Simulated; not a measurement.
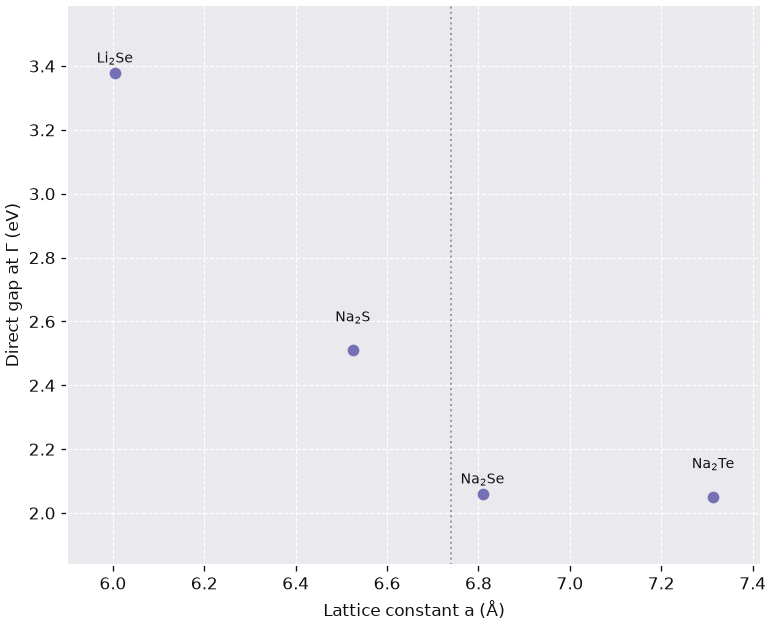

Direct gap at Γ, for five antifluorite-type crystals against the lattice constant, each in its database cell. All by LAPW with PBE, without spin-orbit coupling, no moments; potentials: all-electron LAPW.

| compound | a (Å) | k mesh | Γ (eV) | smallest gap found (eV) |
| --- | --- | --- | --- | --- |
| Li$_{2}$Se | 6.005 | 8×8×8 | 3.38 | 2.98 |
| Na$_{2}$S | 6.526 | 8×8×8 | 2.51 | 2.51 |
| Na$_{2}$Se | 6.809 | 6×6×6 | 2.06 | 2.06 |
| Na$_{2}$Te | 7.314 | 10×10×10 | 2.05 | 2.05 |

**Rb$_{2}$O (a = 6.740 Å, dotted line) is left out. Estimate its value at Γ.**

A straight line through the other values at Γ gives 2.42 eV. The run gives 2.17 eV at Γ, so the line misses by 0.25 eV: a straight line in the lattice constant doesn't capture this level.

**Does the value at Γ follow the lattice constant?**

Loosely: it tends to fall by about 1.1 eV per Å (correlation −0.90). More than one element changes from compound to compound, so size isn't the only cause. The lowest value is 2.05 eV (Na$_{2}$Te) and the highest 3.38 eV (Li$_{2}$Se).

LDA, GGA and most meta-GGA functionals understate gaps. Spin-orbit coupling is left out, which matters for Te and Se. In Li$_{2}$Se and Rb$_{2}$O the smallest gap is indirect or lies off these points.

Time and hardware: 5 timed runs behind this (inputs of 3 atoms) needed 4.5 to 22 s of wall time each (median 7.6 s), on one thread (processor not recorded). Launch command of the longest: `dft run input.yaml --threads 1 --pin off --max-ram 3072MiB --backend cpu --events-out ev --progress --plain --runs-dir out`. The program was a development build.
